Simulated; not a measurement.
```cif
data_structure
_symmetry_space_group_name_H-M 'P 1'
_symmetry_Int_Tables_number 1
_cell_length_a 4.1576
_cell_length_b 4.1576
_cell_length_c 6.8290
_cell_angle_alpha 90.000
_cell_angle_beta 90.000
_cell_angle_gamma 120.000
_cell_volume 102.23
loop_
_atom_site_label
_atom_site_type_symbol
_atom_site_fract_x
_atom_site_fract_y
_atom_site_fract_z
_atom_site_occupancy
In1 In 0.33333 0.66667 0.00034 1
In2 In 0.66667 0.33333 0.50034 1
P1 P 0.33333 0.66667 0.37466 1
P2 P 0.66667 0.33333 0.87466 1
```

Space group P6₃mc; a structure from a database of computed crystals, not necessarily the ambient phase.

Level of theory: Kohn-Sham DFT of a periodic cell, PBE with D4, built-in PAW.

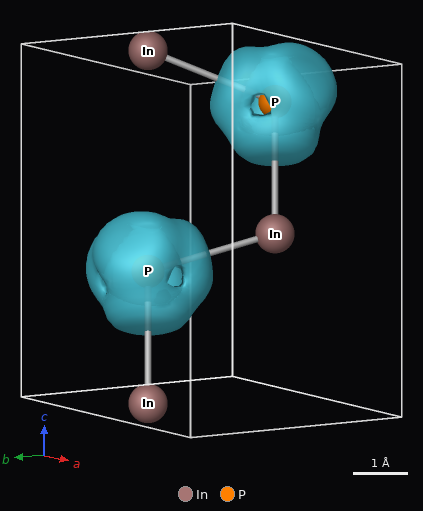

InP. Isosurface of the electron localisation function at 0.75 (cyan), seen at an oblique angle. Only the valence region is drawn (cores and ρ < 0.01 e/Å³ removed). Sticks mark near contacts.

In a PAW calculation such maps are meaningful between the atoms, not at the nuclei.

Q: Identify the bonds, lone pairs and shells in this picture.

A: At this value the surface marks out two regions wrapped around P (the valence shell of each), counted in one cell of 4 atoms. Any copies at cell faces, edges or corners count once. Along the contacts the grid gives the following. In–P (2.55 Å): the ELF peaks at about 0.90 in the valence shell of P, 0.9 Å from its nucleus, and is about 0.55 at the midpoint.

Q: Metal or insulator at this level of theory?

A: It is gapped, with a Kohn–Sham gap of 0.69 eV on the k-point mesh, an upper bound to the gap of this method.

Cost: the PBE+D4 cell relaxation behind this (4 atoms in its input) took 12 s on 2 threads of Intel Xeon at 2.7 GHz, with a peak memory of 0.41 GiB. The command was `dft run input.yaml --threads 2 --pin off --max-ram 5632MiB --backend cpu --events-out ev --progress --plain --runs-dir out`. The host was shared, so the time is rough. The program was a development build.
